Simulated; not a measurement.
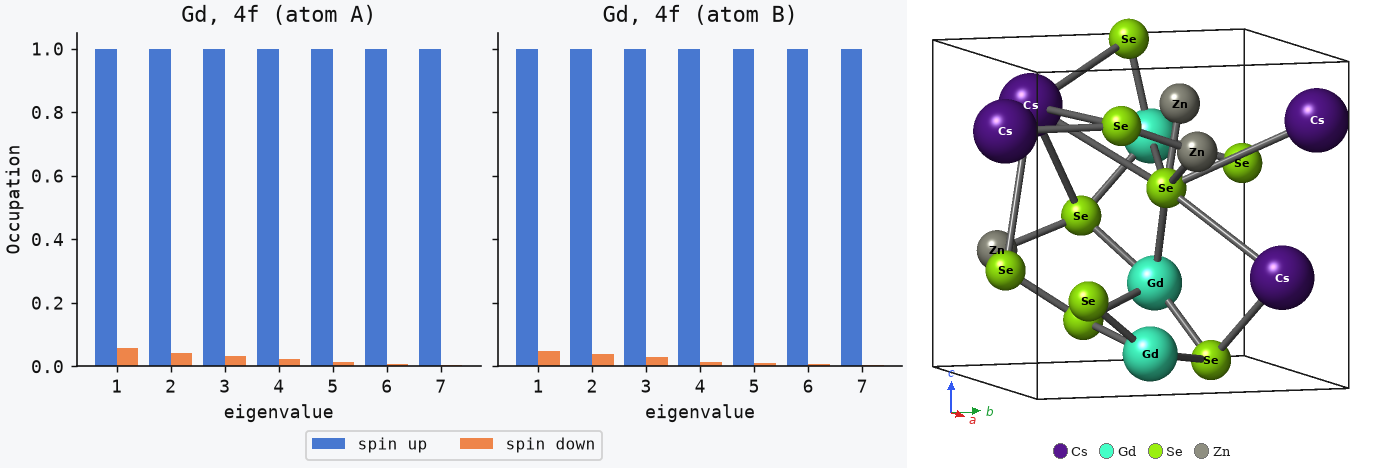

Eigenvalues of the local occupation matrix of the f shell, one panel for each unlike atom (Löwdin-orthogonalised atomic projectors). The structure is drawn too. System: CsGdZnSe3 (amorphous cell), 18 atoms in the cell. DFT PBE, scalar-relativistic, plane waves, PAW, spin-polarised, one k point, Γ, Gaussian smearing of 0.05 eV.

Counting eigenvalues over 0.6 as filled, Gd (atom A) has 7 filled f states (f⁷), 7 up and 0 down; the eigenvalues sum to 7.2; Gd (atom B) has 7 filled f states (f⁷), 7 up and 0 down; the eigenvalues sum to 7.1. The small eigenvalues come from mixing with neighbours' orbitals.

The run may have settled in a state above the lowest, so this need not be the ground state. The k mesh is coarse for this system. Spin-orbit coupling is left out, which matters for Gd. Open shells can settle in several states, and this one need not be the lowest.

The PBE cell relaxation behind this (18 atoms in its input) took 1.7 min on 8 threads of Arm Neoverse V1, with a peak memory of 1.2 GiB. The host was shared, and the program was a development build.
